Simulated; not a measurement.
**Zr3O: single-point calculation (part 1 of 2)**

Zr3O (64 atoms in the cell), computed with DFT PBE, scalar-relativistic, plane waves, PAW, no spin polarisation.

The structure derives from an entry of the Crystallography Open Database.

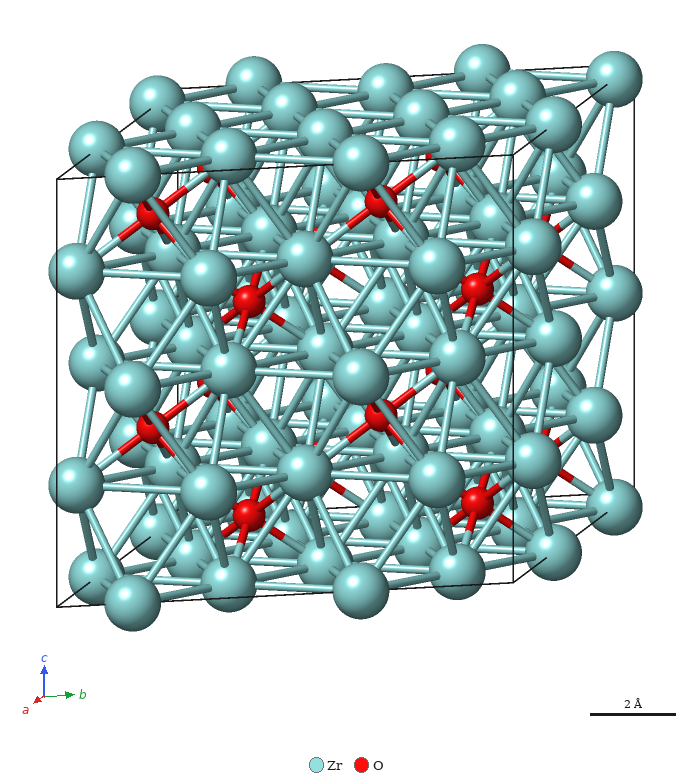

Figure 1. The structure (ball-and-stick view of the cell of the calculation, seen slightly off an axis). Near neighbours in the crystal (not all of them lie inside the picture): Zr has 2 O at 2.28 Å and 12 Zr at 3.20 to 3.24 Å; O has 6 Zr at 2.28 Å.

The input
```yaml
crystal:
  lattice:
    - [11.2344, 0.0, 0.0]
    - [-5.6172, 9.729276, 0.0]
    - [0.0, 0.0, 10.37]
  atoms:
    - { symbol: Zr, position: [0.16665, 0.0, 0.0] }
    - { symbol: Zr, position: [0.16665, 0.0, 0.5] }
    - { symbol: Zr, position: [0.16665, 0.5, 0.0] }
    - { symbol: Zr, position: [0.16665, 0.5, 0.5] }
    - { symbol: Zr, position: [0.66665, 0.0, 0.0] }
    - { symbol: Zr, position: [0.66665, 0.0, 0.5] }
    - { symbol: Zr, position: [0.66665, 0.5, 0.0] }
    - { symbol: Zr, position: [0.66665, 0.5, 0.5] }
    - { symbol: Zr, position: [0.16665, 0.16665, 0.25] }
    - { symbol: Zr, position: [0.16665, 0.16665, 0.75] }
    - { symbol: Zr, position: [0.16665, 0.66665, 0.25] }
    - { symbol: Zr, position: [0.16665, 0.66665, 0.75] }
    - { symbol: Zr, position: [0.66665, 0.16665, 0.25] }
    - { symbol: Zr, position: [0.66665, 0.16665, 0.75] }
    - { symbol: Zr, position: [0.66665, 0.66665, 0.25] }
    - { symbol: Zr, position: [0.66665, 0.66665, 0.75] }
    - { symbol: Zr, position: [0.0, 0.16665, 0.0] }
    - { symbol: Zr, position: [0.0, 0.16665, 0.5] }
    - { symbol: Zr, position: [0.0, 0.66665, 0.0] }
    - { symbol: Zr, position: [0.0, 0.66665, 0.5] }
    - { symbol: Zr, position: [0.5, 0.16665, 0.0] }
    - { symbol: Zr, position: [0.5, 0.16665, 0.5] }
    - { symbol: Zr, position: [0.5, 0.66665, 0.0] }
    - { symbol: Zr, position: [0.5, 0.66665, 0.5] }
    - { symbol: Zr, position: [0.33335, 0.0, 0.25] }
    - { symbol: Zr, position: [0.33335, 0.0, 0.75] }
    - { symbol: Zr, position: [0.33335, 0.5, 0.25] }
    - { symbol: Zr, position: [0.33335, 0.5, 0.75] }
    - { symbol: Zr, position: [0.83335, 0.0, 0.25] }
    - { symbol: Zr, position: [0.83335, 0.0, 0.75] }
    - { symbol: Zr, position: [0.83335, 0.5, 0.25] }
    - { symbol: Zr, position: [0.83335, 0.5, 0.75] }
    - { symbol: Zr, position: [0.33335, 0.33335, 0.0] }
    - { symbol: Zr, position: [0.33335, 0.33335, 0.5] }
    - { symbol: Zr, position: [0.33335, 0.83335, 0.0] }
    - { symbol: Zr, position: [0.33335, 0.83335, 0.5] }
    - { symbol: Zr, position: [0.83335, 0.33335, 0.0] }
    - { symbol: Zr, position: [0.83335, 0.33335, 0.5] }
    - { symbol: Zr, position: [0.83335, 0.83335, 0.0] }
    - { symbol: Zr, position: [0.83335, 0.83335, 0.5] }
    - { symbol: Zr, position: [0.0, 0.33335, 0.25] }
    - { symbol: Zr, position: [0.0, 0.33335, 0.75] }
    - { symbol: Zr, position: [0.0, 0.83335, 0.25] }
    - { symbol: Zr, position: [0.0, 0.83335, 0.75] }
    - { symbol: Zr, position: [0.5, 0.33335, 0.25] }
    - { symbol: Zr, position: [0.5, 0.33335, 0.75] }
    - { symbol: Zr, position: [0.5, 0.83335, 0.25] }
    - { symbol: Zr, position: [0.5, 0.83335, 0.75] }
    - { symbol: O, position: [0.166667, 0.333333, 0.125] }
    - { symbol: O, position: [0.166667, 0.333333, 0.625] }
    - { symbol: O, position: [0.166667, 0.833333, 0.125] }
    - { symbol: O, position: [0.166667, 0.833333, 0.625] }
    - { symbol: O, position: [0.666667, 0.333333, 0.125] }
    - { symbol: O, position: [0.666667, 0.333333, 0.625] }
    - { symbol: O, position: [0.666667, 0.833333, 0.125] }
    - { symbol: O, position: [0.666667, 0.833333, 0.625] }
    - { symbol: O, position: [0.333333, 0.166667, 0.375] }
    - { symbol: O, position: [0.333333, 0.166667, 0.875] }
    - { symbol: O, position: [0.333333, 0.666667, 0.375] }
    - { symbol: O, position: [0.333333, 0.666667, 0.875] }
    - { symbol: O, position: [0.833333, 0.166667, 0.375] }
    - { symbol: O, position: [0.833333, 0.166667, 0.875] }
    - { symbol: O, position: [0.833333, 0.666667, 0.375] }
    - { symbol: O, position: [0.833333, 0.666667, 0.875] }
basis:
  ecutwfc: 420
  fft_grid_basis: typed
kpoints:
  mp_grid: { grid: [3, 3, 1] }
hamiltonian:
  xc: pbe
  pseudopotentials: { kind: paw }
scf:
  occupations: { method: gaussian, width: 0.05 }
output:
  forces: true
  stress: false
  eigenvalues: true
  bader: false
  write_density: true
  volumetric_format: npy
```

Hardware: 8 threads of Arm Neoverse N1, 98 GiB of memory available, shared host.

Command:
```bash
dft run input.yaml --threads 8 --pin off --max-ram 16384MiB --backend cpu --events-out ev --progress --plain --runs-dir out
```

Output
```
Warning: the atoms were moved onto the symmetric positions of the space group found under crystal.symmetry.tolerance 1.0e-5 (fractional; no operation is sought that the atoms, as they stand in a round, miss by more than twice it, and no atom is moved by as much as it), and the run uses the moved positions. Before a round's move an operation carried an atom to 1.12e-5 Å from where it should land, the largest such distance. Atom 48 (counting from 0) moved farthest, by 6.49e-6 Å; the longest move in fractions of the cell, of whichever atom, is 0.04 of the tolerance, in 1 round. To run the atoms as typed, lower crystal.symmetry.tolerance until the operations that they miss are no longer found, or set crystal.symmetry.detect: false (a key that needs symmetry detection or time reversal refuses this as the deck is read). The positions used, in the order of the run's atom list: position: [0.16665, 0.0, 0.0]; position: [0.16665, 0.0, 0.5]; position: [0.16665, 0.5, 0.0]; position: [0.16665, 0.5, 0.5]; position: [0.66665, 0.0, 0.0]; position: [0.66665, 0.0, 0.5]; position: [0.66665, 0.5, 0.0]; position: [0.66665, 0.5, 0.5]; position: [0.16665, 0.16665, 0.25]; position: [0.16665, 0.16665, 0.75]; position: [0.16665, 0.66665, 0.25]; position: [0.16665, 0.66665, 0.75]; position: [0.66665, 0.16665, 0.25]; position: [0.66665, 0.16665, 0.75]; position: [0.66665, 0.66665, 0.25]; position: [0.66665, 0.66665, 0.75]; position: [0.0, 0.16665, 0.0]; position: [0.0, 0.16665, 0.5]; position: [0.0, 0.66665, 0.0]; position: [0.0, 0.66665, 0.5]; position: [0.5, 0.16665, 0.0]; position: [0.5, 0.16665, 0.5]; position: [0.5, 0.66665, 0.0]; position: [0.5, 0.66665, 0.5]; position: [0.33335, 0.0, 0.25]; position: [0.33335, 0.0, 0.75]; position: [0.33335, 0.5, 0.25]; position: [0.33335, 0.5, 0.75]; position: [0.83335, 0.0, 0.25]; position: [0.83335, 0.0, 0.75]; position: [0.83335, 0.5, 0.25]; position: [0.83335, 0.5, 0.75]; position: [0.33335, 0.33335, 0.0]; position: [0.33335, 0.33335, 0.5]; position: [0.33335, 0.83335, 0.0]; position: [0.33335, 0.83335, 0.5]; position: [0.83335, 0.33335, 0.0]; position: [0.83335, 0.33335, 0.5]; position: [0.83335, 0.83335, 0.0]; position: [0.83335, 0.83335, 0.5]; position: [0.0, 0.33335, 0.25]; position: [0.0, 0.33335, 0.75]; position: [0.0, 0.83335, 0.25]; position: [0.0, 0.83335, 0.75]; position: [0.5, 0.33335, 0.25]; position: [0.5, 0.33335, 0.75]; position: [0.5, 0.83335, 0.25]; position: [0.5, 0.83335, 0.75]; position: [0.16666666666666666, 0.33333333333333337, 0.125]; position: [0.16666666666666666, 0.33333333333333337, 0.625]; position: [0.16666666666666666, 0.8333333333333334, 0.125]; position: [0.16666666666666666, 0.8333333333333334, 0.625]; position: [0.6666666666666666, 0.33333333333333337, 0.125]; position: [0.6666666666666666, 0.33333333333333337, 0.625]; position: [0.6666666666666666, 0.8333333333333334, 0.125]; position: [0.6666666666666666, 0.8333333333333334, 0.625]; position: [0.33333333333333337, 0.16666666666666666, 0.375]; position: [0.33333333333333337, 0.16666666666666666, 0.875]; position: [0.33333333333333337, 0.6666666666666666, 0.375]; position: [0.33333333333333337, 0.6666666666666666, 0.875]; position: [0.8333333333333334, 0.16666666666666666, 0.375]; position: [0.8333333333333334, 0.16666666666666666, 0.875]; position: [0.8333333333333334, 0.6666666666666666, 0.375]; position: [0.8333333333333334, 0.6666666666666666, 0.875]; The lattice was moved too: crystal.lattice keeps the space group found at crystal.symmetry.tolerance 1.0e-5 only nearly: the operation that it misses by the most changes a squared length by the fraction 3.63e-8. The run uses the lattice that is a stretch of the typed one, with no rotation, onto the one that keeps every operation to a double's rounding (on a very oblique basis the stretch itself rounds by more); the deck's lattice vector that moved farthest moved by 1.18e-7 Å. To run the lattice as typed, set crystal.symmetry.tolerance under 3.62e-8, the least fraction by which an operation that the lattice misses changes a squared length (the same key also sets how far an atom may lie from its image, so lowering it can lose operations that the atoms keep only within it), or set crystal.symmetry.detect: false, as for the atoms. crystal.lattice made exact, in Å and degrees: [[11.234400117620167, 0.0, 0.0], [-5.617200058810083, 9.72927589813795, 0.0], [0.0, 0.0, 10.37]]. Pasted over the deck's crystal.lattice, beside positions in fractional coordinates, it runs the same cell (given as lengths and angles, that cell in the form's own orientation, a rigid turn of the misfit's size from the one run here, for which a checkpoint.post_process_only pass over this run's state can be refused: where this run relaxes nothing, give such a pass this deck's own crystal.lattice, as typed; behind a relaxation, as crystal.lattice, the state's own cell, identity.cell in its checkpoint.json), and a matrix so pasted ends this notice, except on a very skew basis of the lattice, where the rounding of the pasted numbers themselves can read as a misfit: the cell is then moved again, and that move is told again. The lattice as run is in this notice's lattice.as_run_ang field (Run.prep()["deck_notices"] in Python, the deck_notice line of an events file, deck_notices of dft run --dry-run=json, or deck_notices in record.json in the deck's checkpoint.write directory).
Engine: dft, aarch64-unknown-linux-gnu
Pseudopotentials: kind: paw
Pseudopotential: Zr, paw, valence charge 12, recommended cutoff 420 eV (normal), Zr.paw
Pseudopotential: O, paw, valence charge 6, recommended cutoff 420 eV (normal), O.paw
Functional definition: PBE
  parameter kappa = 0.804
  parameter beta = 0.06672455060314922
  exchange = pbe_x(kappa = kappa, mu = beta*pi^2/3)
  correlation = pbe_c(beta = beta)
Crystal: 64 atoms, lattice volume = 1133.468 Å³
Basis set: ecut = 420 eV, 22217 PW (Γ), exchange–correlation on 160×160×144 points (8 copies of the dense FFT grid, shifted against one another)
Bands: 404, of which v1, the nominal top of the filled ones, is band 336 counted from 1 (335 counted from 0)
Symmetry: 96 space group operations
Space group: P6322 (ITA 182), of the structure as read, at distance tolerance 1.0e-4 Å
k-points: 3 of 9
Non-local potential: Zr, projectors of the file, l = 0: 3, l = 1: 2, l = 2: 2, l = 3: 2
Non-local potential: O, projectors of the file, l = 0: 2, l = 1: 2, l = 2: 1
PAW form: soft (Blöchl's): semilocal exchange-correlation on the pseudo side does not see the compensation charge
PAW one-centre angular grid: Zr, 590 points (default); XC on 64 Gauss nodes
PAW one-centre angular grid: O, 110 points (default); XC on 64 Gauss nodes
Initial density: superposition of atomic densities (neutral atoms: chi_scale 0, normalization atom), corrected by the library's trained network
Initial wavefunctions: pseudopotential atomic-orbital guess
Functional: x = pbe(κ = 0.804, μ = 0.2195149727645171), c = pbe(β = 0.06672455060314922)
SCF iter   1: F=—  HF=-209951.097897 eV  |F-HF|=—  |Δ(HF+E_count)|=         —  Δρ=7.33e-3  dr2=8.36e-1  ethr=1.77e-3  ⟨swp⟩=6.3  Hψ=5044  notcnv=0
preconditioner: auto → Resta (q_TF=auto, 2.501 Å⁻¹)  ε∞=14.5  [insulator: Δε(μ)=0.067 eV  Ē_g=4.803 eV  σ=0.050 eV  W_gap=0.65  n_scr=302 (ndim 8)  ℏωp=17.6 eV  f_vac=0.000  D(μ)=31.91/eV (n_scr^D=216)  ε∞_Penn≈14.5]
SCF iter   2: F=—  HF=-209950.977459 eV  |F-HF|=—  |Δ(HF+E_count)|=   1.20e-1  Δρ=3.50e-3  dr2=2.20e-1  ethr=1.24e-4  ⟨swp⟩=2.0  Hψ=1630  notcnv=0  defer=39
SCF iter   3: F=—  HF=-209950.937364 eV  |F-HF|=—  |Δ(HF+E_count)|=   4.01e-2  Δρ=1.10e-3  dr2=2.38e-2  ethr=3.28e-5  ⟨swp⟩=2.0  Hψ=1288  notcnv=0  defer=9
automatic band count: iteration 3 solves 389 bands in place of 404: the levels show a gap, and the empty bands left out lie too high to hold charge; the band table lists the bands solved (type scf.n_extra_bands for more)
SCF iter   4: F=—  HF=-209950.932809 eV  |F-HF|=—  |Δ(HF+E_count)|=   4.55e-3  Δρ=2.46e-4  dr2=4.59e-4  ethr=3.55e-6  ⟨swp⟩=2.0  Hψ=1432  notcnv=0  defer=9
SCF iter   5: F=—  HF=-209950.932836 eV  |F-HF|=—  |Δ(HF+E_count)|=   2.68e-5  Δρ=3.55e-5  dr2=1.25e-5  ethr=6.84e-8  ⟨swp⟩=2.3  Hψ=2056  notcnv=0  defer=9
SCF iter   6: F=—  HF=-209950.934145 eV  |F-HF|=—  |Δ(HF+E_count)|=   1.31e-3  Δρ=8.19e-6  dr2=7.20e-7  ethr=1.86e-9  ⟨swp⟩=2.0  Hψ=1432  notcnv=0  defer=9
SCF iter   7: F=-209950.934145 eV  HF=-209950.934145 eV  |F-HF|=2.91e-9  |Δ(HF+E_count)|=   1.88e-8  Δρ=1.21e-6  dr2=1.12e-8  ethr=1.49e-11  ⟨swp⟩=9.0  Hψ=4123  notcnv=0
SCF 1 converged in 7 iterations: F = -209950.934145 eV  dr2 = 1.12e-8
  greatest PAW one-centre occupation: 0.996 electrons in one spin orbital (limit 2), on the Zr atom at site 47 (counted from 0), in its partial waves of l = 0
```

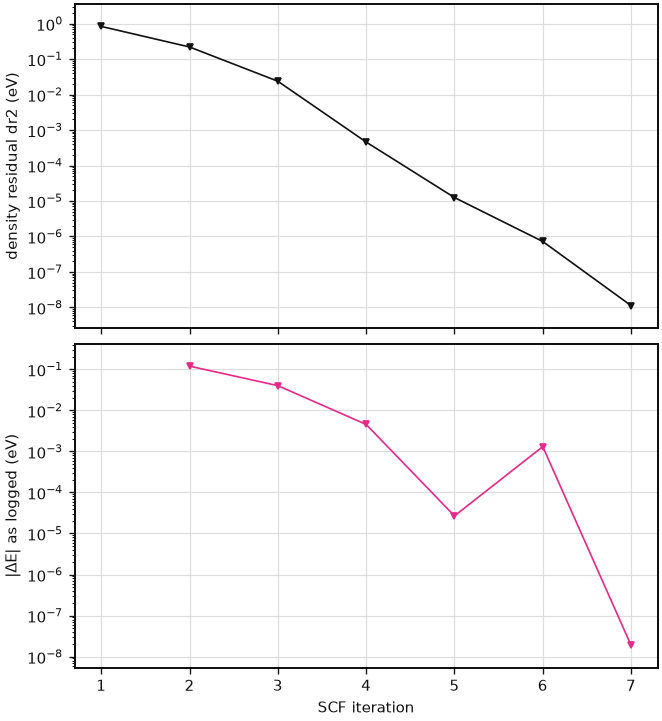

Figure 2. Convergence of the self-consistent field: density residual dr2 and size of the energy change against the SCF iteration. The residual falls at every step.

```
SCF converged after 7 iterations
Free energy (F): -209950.934145 eV
Harris-Foulkes:  -209950.934145 eV  (|F-HF|=2.91e-9)
Internal energy: -209950.892174 eV  (E = F + TS)
E sigma→0 (E₀):  -209950.913159 eV
Entropy (-TS):   -0.041971 eV (-0.656 meV/atom)
Fermi energy:    14.884990 eV
--- Per-component energies (eV) ---
  E_band       = -3859.744673
  E_kinetic    = 18849.208297
  E_local      = -34216.299185  (includes V_loc(G=0)·N_el)
  E_nonlocal   = 4591.361351
  E_hartree    = 11025.897879
  E_xc         = -8970.267362
  E_vxc        = -10713.206912  (∫ρ·V_xc dr)
  E_paw        = -144317.322788  (= ΣΔE_a)
  E_vpaw       = -4422.642303  (= ΣTr[D̂ρ^β])
  E_aug_tail   = 0.040058  (compensation charges beyond the density's cutoff)
  E_ewald      = -56913.510423
  E_smearing   = -0.041971  (= −TS)
  E_closure    = 0.000000  (closes the sum)
  Σ components = -209950.934145   (vs F -209950.934145, Δ=0.00e0)
```

Cost: the run behind this (64 atoms in its input) needed 48 s of wall time on 8 threads of Arm Neoverse N1. The machine was shared with other jobs. The program was a development build.
